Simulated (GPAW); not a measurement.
System: Ba (slab).

```xyz
4
Lattice="4.3301 0.0000 0.0000 -1.4434 4.0825 0.0000 0.0000 0.0000 25.6066" Properties=species:S:1:pos:R:3 pbc="T T T"
Ba    1.4434    2.0412    7.4999
Ba    0.0000    0.0000   11.0354
Ba    1.4434    2.0412   14.5712
Ba    0.0000    0.0000   18.1067
```

Computed with Kohn-Sham DFT of a periodic cell, r2SCAN with D4, GPAW PAW data sets (gpaw-data 1.2.1) in GPAW.

> What can the converged valence pseudo-density and electron localisation function tell about the bonding?

Ba–Ba (4.33 Å): ρ at the midpoint is about 0.03 e/Å³; the ELF is about 0.05 at the midpoint (no localised pair shows between them).

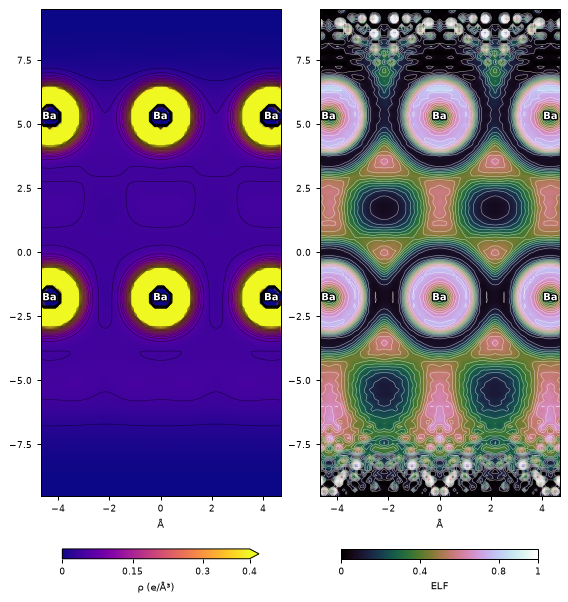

Computed valence pseudo-density and electron localisation function on the (100) plane of the calculation cell, a cut from vacuum to vacuum, in this order. 

In a PAW calculation such maps are meaningful between the atoms, not at the nuclei.

Timing: a run of the r2SCAN+D4 single point behind this (4 atoms in its input) took 5.9 min of wall time on one thread of Intel Xeon 6975P-C (Granite Rapids). The host was shared, so the time is rough.
